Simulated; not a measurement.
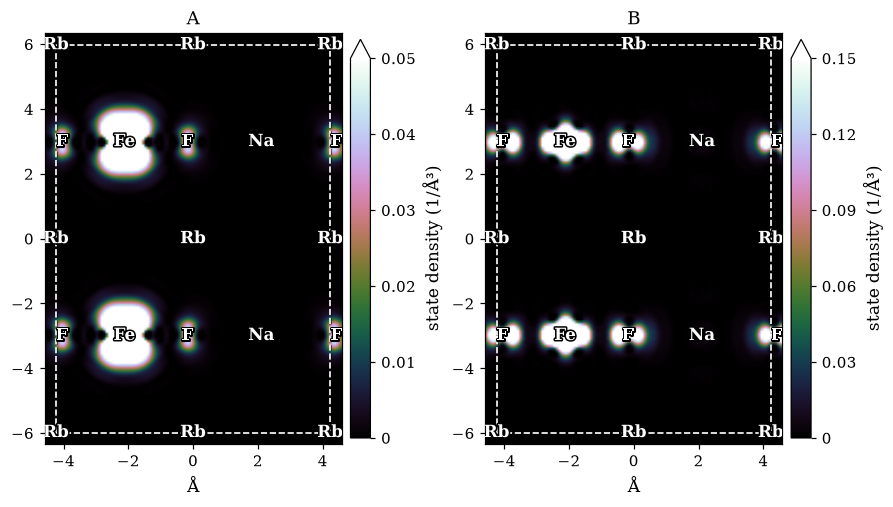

Rb2NaFeF6: densities of the states in two energy windows, on the (011) plane of the conventional cell.

Space group Fm-3m; spin-polarised. Net moment 5.0 μB in the 10-atom cell of the calculation; other magnetic orders weren't tried.

The calculation used DFT PBEsol, scalar-relativistic, plane waves, PAW.

In a PAW calculation such maps are meaningful between the atoms, not at the nuclei.

### Match the panels to the energy ranges (zero at the valence-band maximum): −0.42 to +0.03 eV and +1.47 to +1.65 eV.

Panel A: +1.47 to +1.65 eV, a separate group of bands, mainly Fe 3d (85 %) and F 2p (15 %).
Panel B: −0.42 to +0.03 eV, the whole upper valence band, mainly F 2p (50 %) and Fe 3d (45 %).
The characters are Löwdin shares on a minimal set of atomic orbitals.

Cost: of two timed runs behind this (inputs of 10 atoms), the shorter took 16 s of wall time and the longer 71 s, on 2 threads of Arm Neoverse N1. The hosts were shared with other jobs. The program was a development build.
